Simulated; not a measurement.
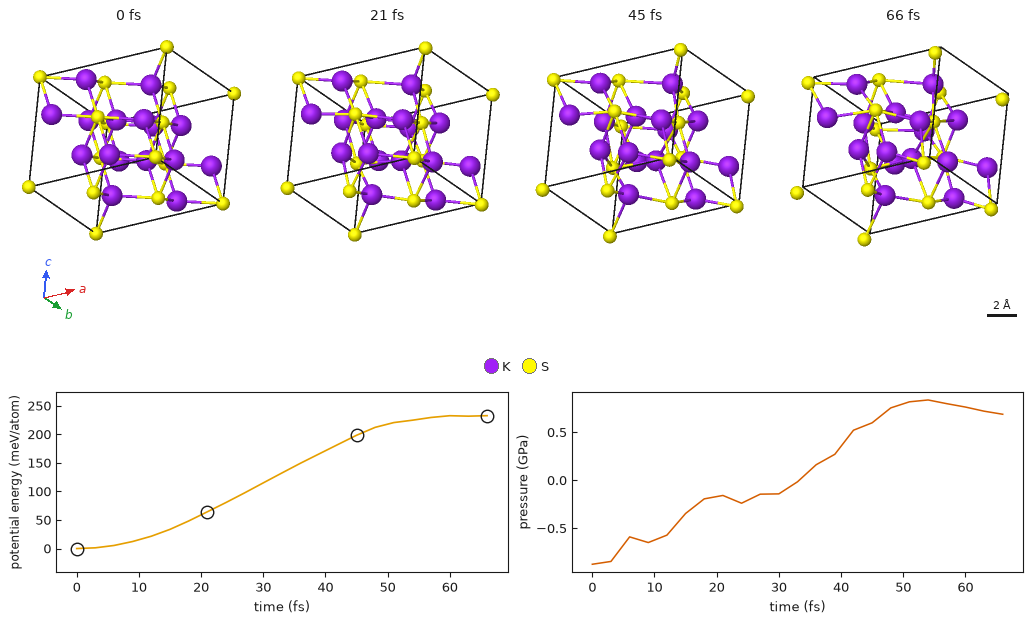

First-principles dynamics of an 18-atom cell of K₂S (set up in Fm-3m), 66 fs long. Frames and the history of the run. The picture is a ball-and-stick view of the reduced simulation cell, seen from a free direction. Bonds to atoms that aren't drawn are left out. Lengths and directions refer to the drawn axes.

Computed with DFT PBEsol, scalar-relativistic, plane waves, PAW. Set-up: plane-wave cutoff 420 eV; k-point mesh 2 × 2 × 1; Fermi-Dirac smearing 0.224 eV; volume 1.1 times that of the reference cell; Langevin thermostat (NVT); set temperature 2600 K; time step 3 fs; friction 0.02 per fs.

### Describe the run.

In the second half of the run the atoms are, in the root-mean-square, this far from where they began (common drift taken out): S 0.59 Å, K 0.47 Å. The run lasts only 66 fs, too short to tell vibration from diffusion. Over the second half the temperature averages 1886 K (spread ±126 K). The potential energy still changes at the end, so equilibrium isn't shown. The potential energy in the second half lies on average 201 meV per atom above the first frame. The mean pressure there is 0.6 GPa.

The PBEsol dynamics run behind this (18 atoms in its input) took 1.8 min (wall time) on 4 threads of Intel Xeon Platinum 8259CL (Skylake/Cascade Lake), with a peak memory of 1.1 GiB. Command: `dft run input.yaml --threads 4 --pin off --max-ram 5120MiB --backend cpu --events-out ev --progress --plain --runs-dir out`. The host was shared, so the time is rough. The program was a development build.
